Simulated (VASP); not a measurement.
```
CELL_PARAMETERS angstrom
3.53021 0.00000 0.00000
0.00000 13.51856 0.00000
0.00000 0.00000 3.56517
ATOMIC_POSITIONS crystal
Ti 0.00000 0.89688 0.25000
Ti 0.50000 0.39688 0.25000
Ti 0.00000 0.10312 0.75000
Ti 0.50000 0.60312 0.75000
Si 0.00000 0.24969 0.25000
Si 0.50000 0.74969 0.25000
Si 0.00000 0.75031 0.75000
Si 0.50000 0.25031 0.75000
Si 0.00000 0.55825 0.25000
Si 0.50000 0.05825 0.25000
Si 0.00000 0.44175 0.75000
Si 0.50000 0.94175 0.75000
```

Space group Cmcm; a cell that goes back to a database of computed crystals (as listed there, or changed since), not necessarily the ambient phase; computed pressure about −2 GPa in this cell.

Level of theory: VASP 6.6.1, Kohn-Sham DFT of a periodic cell, PBEsol, VASP PAW PBE potentials, recommended.

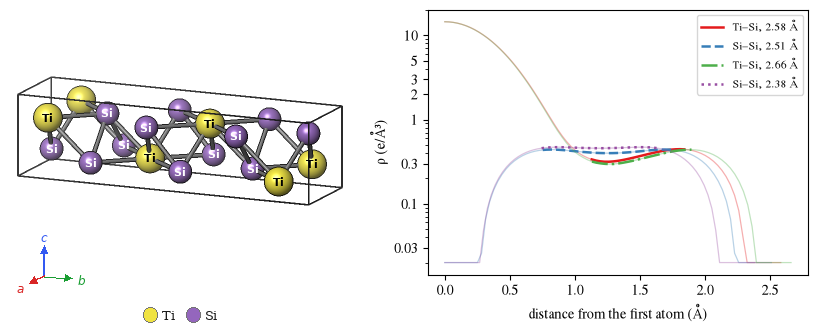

TiSi2. Valence charge density (pseudo) along straight lines between neighbouring atoms. Thin, pale parts lie inside the atomic spheres. The structure is drawn too.

The density is the valence pseudo-density of a PAW calculation; it isn't the true density close to the nuclei.

### Compare the contacts.

Ti–Si (2.58 Å): ρ at the midpoint is about 0.32 e/Å³.
Si–Si (2.51 Å): the density is about 0.4 e/Å³ at the midpoint.
Ti–Si (2.66 Å): ρ is about 0.3 e/Å³ halfway.
Si–Si (2.38 Å): ρ at the midpoint is about 0.46 e/Å³.

The PBEsol single point behind this (6 atoms in its input) took 2.4 min on 2 MPI ranks of Intel Xeon 6975P-C (Granite Rapids). Command: `mpirun -np 2 vasp_std > vasp.out`. The host was shared, so the time is rough.
